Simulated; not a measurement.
Consider MnHg.

```yaml
crystal:
  lattice:
    - [3.29068, 0.00000, 0.00000]
    - [0.00000, 3.29068, 0.00000]
    - [0.00000, 0.00000, 3.29068]
  atoms:
    - { symbol: Mn, position: [0.50000, 0.50000, 0.50000] }
    - { symbol: Hg, position: [0.00000, 0.00000, 0.00000] }
```

Space group Pm-3m; changed on purpose from its base cell (volume × 0.97); computed pressure about 2 GPa in this cell; spin-polarised.

Theory: DFT PBE, scalar-relativistic, plane waves, PAW.

Question: What can the converged valence pseudo-density, electron localisation function and spin density tell about the bonding?

Answer: Mn–Hg (2.85 Å): ρ at the midpoint is about 0.25 e/Å³; the ELF is about 0.30 at the midpoint (no shared electron pair shows on this line).
The largest spin moments sit on Mn: +3.8 μB in one cell of 2 atoms: parallel main moments, as the calculation's own cell holds one site of this kind. The cell of the calculation (2 atoms) carries 3.9 μB of net spin moment.

Question: Metal or insulator at this level of theory?

Answer: It is metallic or semimetallic at this level of theory: no gap opens.

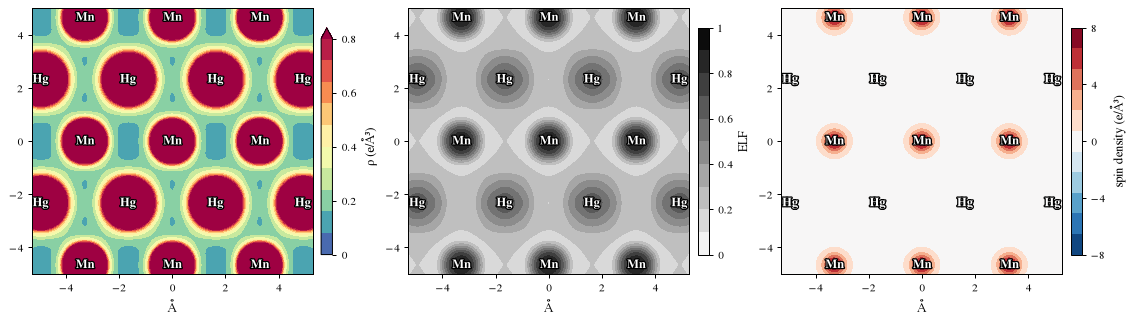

Computed valence pseudo-density, electron localisation function and spin density on the (011) plane of the conventional cell, in this order. 

Run time: the PBE single point behind this (2 atoms in its input) took 9.5 s of wall time on one thread of Arm Neoverse V2, with a peak memory of 0.41 GiB. The command was `dft run input.yaml --threads 1 --pin off --max-ram 2560MiB --backend cpu --events-out ev --progress --plain --runs-dir out`. The host was shared, so the time is rough. The program was a development build.
